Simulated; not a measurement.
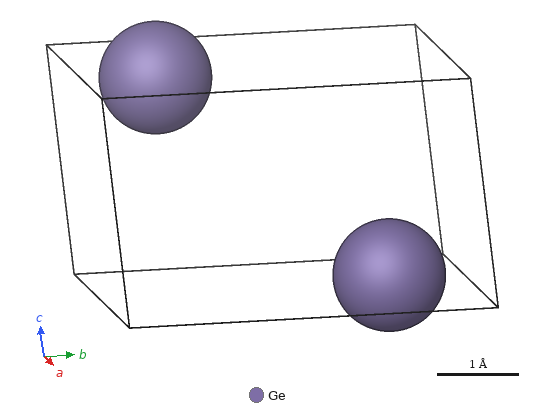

Crystal structure, spheres-only style, seen slightly off an axis. The frame is the conventional unit cell; atoms at its boundary are shown with their periodic copies.

Lattice: a = 2.98 Å, b = 4.73 Å, c = 2.99 Å, α = 90.00°, β = 119.83°, γ = 90.00°.

Question: How many atoms are there in one cell?

Answer: 2 (germanium), counting shared atoms by their share.

Question: Name the space group.

Answer: P2_1/m (No. 11), with Ge on 2e.

Provenance: a structure listed in the Materials Project. The cell was then strained or its atoms displaced on purpose. It was run through an electronic-structure code as a DFT input.

The PBEsol+D3(BJ) single point behind this (2 atoms in its input) took 28 s of wall time on one thread of Arm Neoverse V1, with a peak memory of 0.74 GiB. The host was shared, so the time is rough. The program was a development build.
